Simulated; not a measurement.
## Geometry relaxation of Ti₁₆H₂N (part 4 of 4)

Continued. System: Ti₁₆H₂N (slab, 19 atoms in the cell). Method: DFT PBE+D3(BJ), scalar-relativistic, plane waves, PAW, spin-polarised; cutoff 420 eV, 4×4×1 k-mesh, Gaussian smearing of 0.1 eV, collinear spins. The structure derives from an entry of the Crystallography Open Database. The input holds or restrains some coordinates. It belongs to a series of runs on one base structure; here: 1 NH2 a cell, anchor, over a hollow Ti-Ti-Ti site.

Geometry of the input (Å; fractional positions):
```
5.7729  0.0000  0.0000
-2.8865  4.9995  0.0000
0.0000  0.0000  25.4750
Ti 0.3333  0.1667  0.3140
Ti 0.3333  0.6667  0.3140
Ti 0.8333  0.1667  0.3140
Ti 0.8333  0.6667  0.3140
Ti 0.1667  0.3333  0.4038
Ti 0.1667  0.8333  0.4038
Ti 0.6667  0.3333  0.4038
Ti 0.6667  0.8333  0.4038
Ti 0.3333  0.1667  0.4969
Ti 0.3333  0.6667  0.4969
Ti 0.8333  0.1667  0.4969
Ti 0.8333  0.6667  0.4969
Ti 0.1667  0.3333  0.5823
Ti 0.1667  0.8333  0.5823
Ti 0.6667  0.3333  0.5823
Ti 0.6667  0.8333  0.5823
N  0.0000  0.0000  0.6514
H  0.0798  0.1629  0.6755
H  -0.0798  -0.1629  0.6755
```

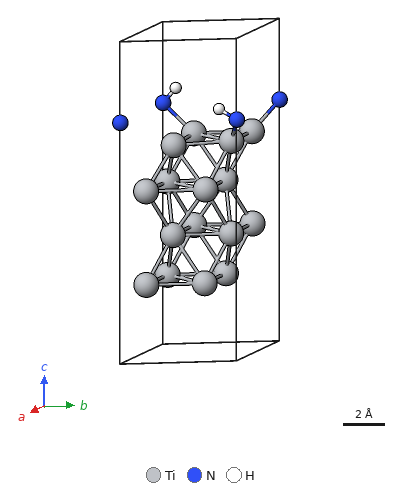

Fig. 1: The geometry at step 9 of the log (ball-and-stick view of the cell of the calculation, with the vacuum cut short, seen slightly off an axis).

### Trajectory as extended XYZ, continued
```
19
Lattice="5.7729 0.0000 0.0000 -2.8865 4.9995 0.0000 0.0000 0.0000 25.4750" Properties=species:S:1:pos:R:3:forces:R:3 step=8 energy=-40413.31190
Ti    1.4432    0.8333    8.0000    0.0102  -0.0031   0.5067
Ti    0.0000    3.3330    8.0000    0.0001   0.0181   0.4642
Ti    4.3297    0.8333    8.0000   -0.0100  -0.0031   0.5066
Ti    2.8865    3.3330    8.0000    0.0001   0.0006   0.5125
Ti    0.0000    1.6665   10.2870    0.0002  -0.0822  -0.5457
Ti   -1.4432    4.1663   10.2870   -0.0253  -0.0045  -0.4832
Ti    2.8865    1.6665   10.2870    0.0005   0.0846  -0.4760
Ti    1.4432    4.1663   10.2870    0.0255  -0.0049  -0.4833
Ti    1.4474    0.8184   12.6566   -0.0003   0.0016   0.0002
Ti    0.0005    3.3063   12.6524    0.0005  -0.0009  -0.0023
Ti    4.3268    0.8182   12.6565    0.0004   0.0014   0.0002
Ti    2.8870    3.3793   12.6725    0.0004  -0.0008   0.0010
Ti    0.0010    1.6485   14.8562   -0.0005   0.0003  -0.0028
Ti   -1.3852    4.1549   14.8879    0.0010  -0.0003   0.0036
Ti    2.8876    1.7075   14.7647   -0.0008  -0.0017   0.0011
Ti    1.3869    4.1546   14.8882   -0.0016  -0.0003   0.0041
N     0.0006    0.0290   16.2653   -0.0002   0.0067  -0.0076
H    -0.0013    0.6912   17.0547    0.0004  -0.0036  -0.0017
H     0.0030   -0.9083   16.7257   -0.0006  -0.0079   0.0026
19
Lattice="5.7729 0.0000 0.0000 -2.8865 4.9995 0.0000 0.0000 0.0000 25.4750" Properties=species:S:1:pos:R:3:forces:R:3 step=9 energy=-40413.31190
Ti    1.4432    0.8333    8.0000    0.0102  -0.0031   0.5067
Ti    0.0000    3.3330    8.0000    0.0001   0.0181   0.4642
Ti    4.3297    0.8333    8.0000   -0.0100  -0.0031   0.5066
Ti    2.8865    3.3330    8.0000    0.0001   0.0006   0.5125
Ti    0.0000    1.6665   10.2870    0.0002  -0.0822  -0.5457
Ti   -1.4432    4.1663   10.2870   -0.0253  -0.0045  -0.4832
Ti    2.8865    1.6665   10.2870    0.0005   0.0846  -0.4760
Ti    1.4432    4.1663   10.2870    0.0256  -0.0049  -0.4833
Ti    1.4474    0.8184   12.6566   -0.0003   0.0016   0.0002
Ti    0.0005    3.3063   12.6524    0.0005  -0.0009  -0.0023
Ti    4.3268    0.8182   12.6565    0.0004   0.0014   0.0002
Ti    2.8870    3.3793   12.6725    0.0004  -0.0008   0.0010
Ti    0.0010    1.6485   14.8562   -0.0005   0.0003  -0.0028
Ti   -1.3852    4.1549   14.8879    0.0010  -0.0003   0.0036
Ti    2.8876    1.7075   14.7647   -0.0008  -0.0017   0.0011
Ti    1.3869    4.1546   14.8882   -0.0016  -0.0003   0.0041
N     0.0006    0.0290   16.2653   -0.0003   0.0067  -0.0076
H    -0.0013    0.6912   17.0547    0.0004  -0.0036  -0.0017
H     0.0030   -0.9083   16.7257   -0.0006  -0.0079   0.0026
```

### Summary

| quantity | value |
| --- | --- |
| outcome | converged under the restraints of the input |
| electrons treated | 199 |
| free energy | −40413.3119 eV |
| work function, top face | 3.31 eV |
| work function, bottom face | 4.53 eV |
| Fermi energy | 2.919 eV |
| gap on the k-point mesh | none (metallic) |
| net moment of the cell | 0.00 μB |
| integrated absolute moment | 0.00 μB |
| final volume | 735.25 Å³ |
| work function (upper face) | 3.31 eV |
| largest force (length of the vector) at the end, held atoms and coordinates included | 0.552 eV/Å |
| hardware | 8 threads of Intel Xeon @ 2.50GHz (Skylake/Cascade Lake), 189 GiB of memory available, shared host |
| wall time | 10 min (CPU time 72 min) |
| peak memory | 3.9 GiB |

The program warns: starting moments were lost or changed.
